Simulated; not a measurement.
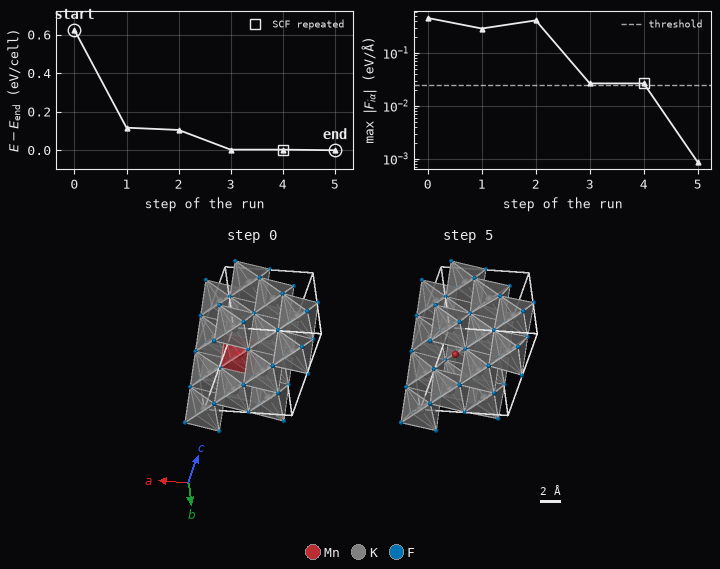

First and last geometry of a relaxation of a defect cell of composition K$_{15}$MnF$_{16}$ (cell charge −1), with the history of the run. A polyhedral model of the cell of the calculation (origin shifted), seen from a free direction.

Case: Mn on a K site (a), charge -1, atoms relaxed at the host's cell.

These are results of DFT PBE, scalar-relativistic, plane waves, PAW, not measurements. (plane-wave cutoff 420 eV; k-point mesh 2 × 2 × 2; occupations gaussian; smearing width 0.01 eV; mesh shifted by (0.5, 0.5, 0.5); collinear spin; atoms relaxed in a fixed cell; force threshold 0.025 eV/Å; at most 45 steps)

> What do the curves and the structures tell?

It converged. After 4 accepted moves (5 points after the start) the energy has fallen by 0.625 eV per cell of the calculation. The largest force component goes from 0.46 to 0.00086 eV/Å. 1 step only repeated the SCF at the same geometry. The largest moves, 0.30 Å, are those of F atoms. Largest moves by element: F 0.30 Å, K 0.01 Å. Mn stays in place. The lattice vectors keep their values. Near-neighbour distances that change, for instance: F–Mn 2.611 → 2.911 Å, F–K 2.809 → 2.510 Å, F–K 2.724 → 2.734 Å. Among the angles between lasting bonds that change: F–K–F 86.4° → 99.6°, K–F–K 88.2° → 94.8°, F–K–F 92.1° → 85.7°. The run took 110 s on 4 threads of Arm Neoverse V1, with other jobs on the host, peak memory 2.1 GiB.

```
step  E − E(0), meV/atom  largest force component, eV/Å                         note
   0                0.00                         0.4604                             
   1              -15.86                         0.2909                             
   2              -16.23                         0.4147                             
   3              -19.42                         0.0267                             
   4              -19.42                         0.0266  same geometry, SCF repeated
   5              -19.52                         0.0009
```

Limits of the set-up: the cell is charged, on a uniform background, and energies carry no finite-size correction.
